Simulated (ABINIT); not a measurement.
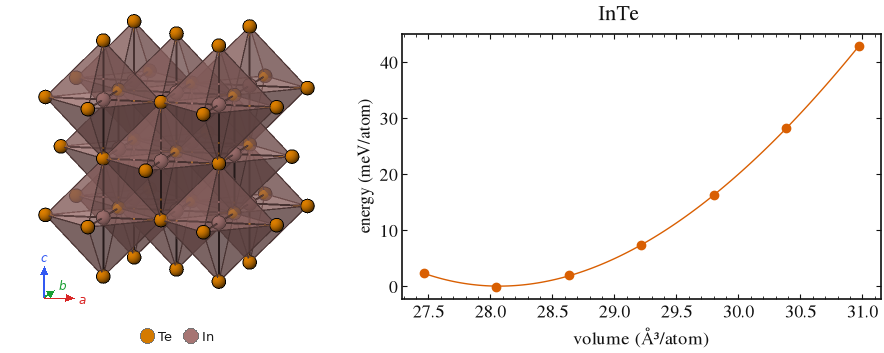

Energy against volume for InTe, space group Fm-3m (No. 225). The conventional cell is drawn beside the plot.

A third-order Birch–Murnaghan fit gives V0 = 28.07 Å³/atom, B0 = 53.8 GPa and B′ = 3.9. The energy is 2.32 meV/atom at volume 27.46 Å³/atom and 42.85 meV/atom at 30.97 Å³/atom; the lowest computed point is at volume 28.05 Å³/atom (−0.14 meV/atom).

Calculation (ABINIT 10.8.3): plane-wave DFT, no spin polarisation; energies at scaled volumes of the given cell, shape and fractions fixed, counted from the fit's minimum, third-order Birch-Murnaghan fit. Level: BP86 with D3(BJ).

- k mesh: 8×8×8
- occupations: Fermi–Dirac
- smearing width: 0.05 eV
- potentials: JTH PAW PBE v2.0
- wave cutoff: 462.6 eV
- program settings: ecut fine grid 925.187 eV

Cell as given: a = 4.356 Å, b = 4.356 Å, c = 4.356 Å, α = 60.00°, β = 60.00°, γ = 60.00°; 2 atoms.

Note: pressures at fixed basis lie under the slope of the energies; the cutoff is too low for a sound stress, which is left out.

Time and hardware: the BP86+D3(BJ) equation of state behind this (2 atoms in its input) needed 2 min of wall time on one thread of Arm Neoverse V1. Launch command: `abinit run.abi > log 2>&1`. The host was shared with other jobs, which can slow a run.
